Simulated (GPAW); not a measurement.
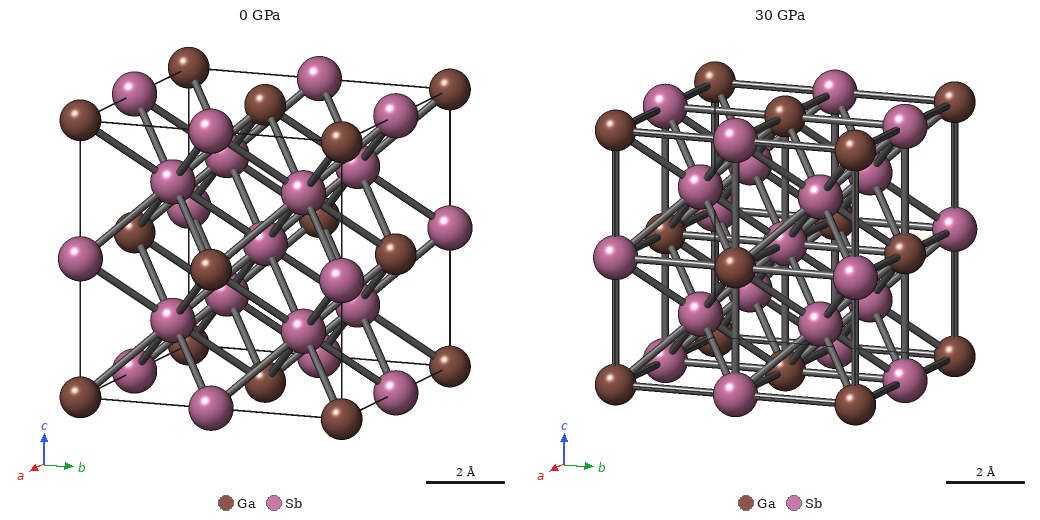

GaSb₃, D0₃ (BiF₃ or Fe₃Al type), space group Fm-3m (No. 225), relaxed (cell and atoms) under a series of hydrostatic pressures; the conventional cell is drawn at the lowest and the highest, to one scale (sticks follow a distance rule). The start was a structure listed in the Materials Project. It needn't be the stable form of this composition.

Alike in all runs: GPAW 26.7.0; functional PBEsol; potentials PAW data sets generated in the run's folder for this functional; cutoff 600 eV; k mesh 6 × 6 × 6 on the run's cell of 4 atoms; occupations fermi-dirac, width 0.05 eV; no spin polarisation; no spin-orbit coupling.

| pressure (GPa) | volume (Å³/atom) | a (Å) |
| --- | --- | --- |
| -0.1 | 24.116 | 7.280 |
| 2.0 | 23.393 | 7.207 |
| 5.0 | 22.550 | 7.119 |
| 10.0 | 21.423 | 6.998 |
| 20.0 | ? | ? |
| 30.0 | 18.618 | 6.679 |

Fit a third-order Birch-Murnaghan equation to the rows given and use it to fill in the volume that is left out.

The fit gives V0 = 24.08 Å³/atom, B0 = 66 GPa and B0′ = 4.4, which puts the volume at 20.0 GPa at 19.79 Å³/atom. The run gave volume 19.750 Å³/atom; a 6.811 Å.

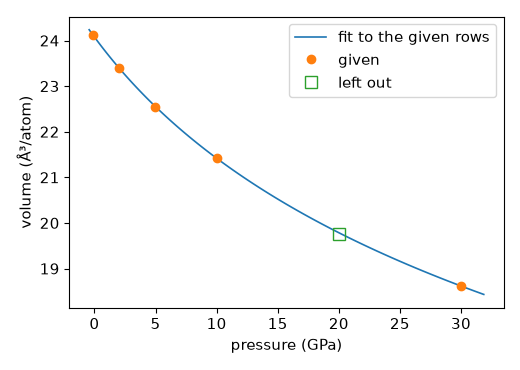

Volume against pressure, with the fit. The structure was kept in its own symmetry, so a change to another phase within this range wouldn't be seen.

Caveat: the grids may change between steps.

Timing: 6 timed runs behind this (PBEsol cell relaxation; inputs of 4 atoms) took 2.5 to 3.4 min of wall time each (median 3.1 min), on one thread of Arm Neoverse V2. The hosts were shared with other jobs, which can slow a run.
